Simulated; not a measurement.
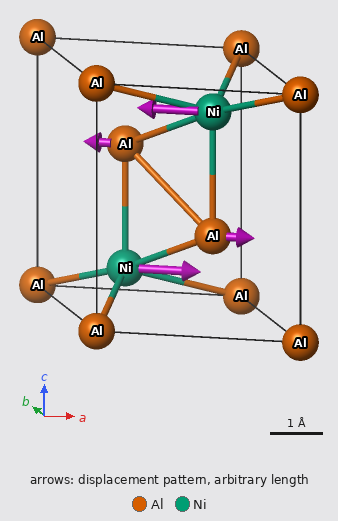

One vibrational mode of solid Al$_{3}$Ni$_{2}$ at the zone centre. The purple arrows are the displacements of the atoms (eigenvector over the root of the mass), of arbitrary overall length and sign. The picture is a ball-and-stick view of the cell of the calculation, seen slightly off an axis.

Level of theory: DFT PBE, scalar-relativistic, plane waves, PAW.

Input file:
```yaml
crystal:
  lattice:
    - [4.0441869574, 0.0, 0.0]
    - [-2.0220934787, 3.5023686427, 0.0]
    - [0.0, 0.0, 4.9064808604]
  atoms:
    - { symbol: Al, position: [0.0, 0.0, 0.0] }
    - { symbol: Al, position: [0.3333333333, 0.6666666667, 0.6474270999] }
    - { symbol: Al, position: [0.6666666667, 0.3333333333, 0.3525729001] }
    - { symbol: Ni, position: [0.3333333333, 0.6666666667, 0.1466142294] }
    - { symbol: Ni, position: [0.6666666667, 0.3333333333, 0.8533857706] }
basis:
  ecutwfc: 420
kpoints:
  mp_grid: { grid: [12, 12, 8] }
hamiltonian:
  xc: pbe
scf:
  occupations: { method: fermi_dirac, width: 0.15 }
output:
  eigenvalues: true
phonons:
  method: dfpt
  eigenvectors: true
  qmesh: [2, 2, 2]
  temperatures: { t_max: 1000, t_step: 100 }
  qpath:
    path:
      - [[0.0, 0.0, 0.0], [0.5, 0.0, 0.0], [0.33333333, 0.33333333, 0.0], [0.0, 0.0, 0.0], [0.0, 0.0, 0.5], [0.5, 0.0, 0.5], [0.33333333, 0.33333333, 0.5], [0.0, 0.0, 0.5]]
      - [[0.5, 0.0, 0.5], [0.5, 0.0, 0.0]]
      - [[0.33333333, 0.33333333, 0.5], [0.33333333, 0.33333333, 0.0]]
    npoints: 8
```

Launched with:
```bash
dft run input.yaml --threads 1 --pin off --max-ram 2560MiB --backend cpu --events-out ev --progress --plain --runs-dir out
```

The frequencies depend somewhat on the k-mesh and the smearing.

Describe the mode and give its frequency.

This is the E_g mode (doubly degenerate; one member of the set is drawn) at 193 cm⁻¹, the lowest optical level, Raman-active by symmetry. The Al (1a) atoms stay at rest; atoms of one kind move against one another, with no net shift of any sublattice; the kinetic energy is shared as Ni 91 %, Al 9 %.

Limits of the set-up: an element that often carries a moment was run without spin polarisation.

Run time: the PBE phonon run behind this took 36 min of wall time on one thread of Arm Neoverse V1, with a peak memory of 1.6 GiB. The host was shared, and the program was a development build.
